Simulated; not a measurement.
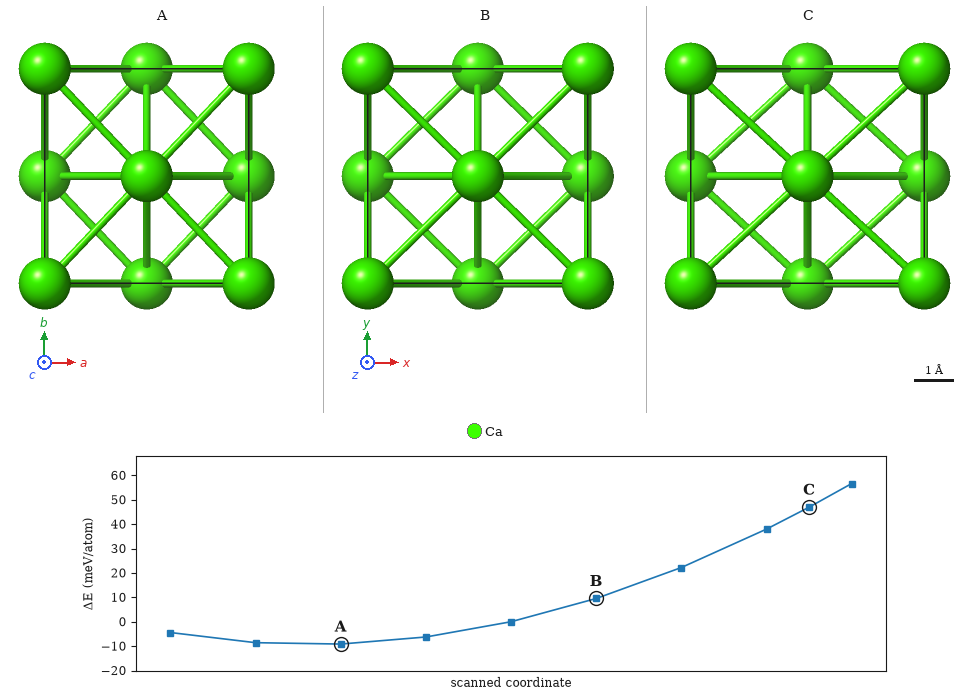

Frames of a one-coordinate scan of a crystal of Ca (Fm-3m). x, y and z are the Cartesian axes of the input. A ball-and-stick model of the conventional cell (4 times the calculation's cell), seen along the c axis. Lengths and directions refer to the drawn axes.

Computed with an electronic-structure code, DFT PBEsol, scalar-relativistic, plane waves, PAW. Settings: plane-wave cutoff 420 eV; k-point mesh 14 × 14 × 14; occupations gaussian; smearing width 0.15 eV; no spin polarisation. Energies (free energies at the smearing named) are counted from the cell as listed in its source, which wasn't relaxed.

Which coordinate changes from frame to frame?

Answer. The cell is strained along x alone, with the atoms kept at their fractional coordinates. In the frames the strain is −0.05 (A), 0.025 (B), 0.0875 (C). Of the computed points the lowest is at the strain −0.05, −9.2 meV/atom. At the ends of the scan the energy is −4.4 meV/atom (−0.10) and 56.6 meV/atom (0.10). The unrelaxed reference is under a pressure of −1.2 GPa, which tilts the curve. The distortion takes the space group from Fm-3m to I4/mmm. At the strain −0.10 the cell of the drawing goes a 5.588 → 5.030 Å.

Cost: 10 of the runs behind this (PBEsol single point) took 2.3 to 3.6 s of wall time each (median 2.6 s), on one thread of Arm Neoverse V1 or Intel Xeon 6975P-C (Granite Rapids). Launch command: `dft run input.yaml --threads 1 --pin off --max-ram 2560MiB --backend cpu --events-out ev --progress --plain --runs-dir out`. The hosts were shared, so the times are rough. The program was a development build.
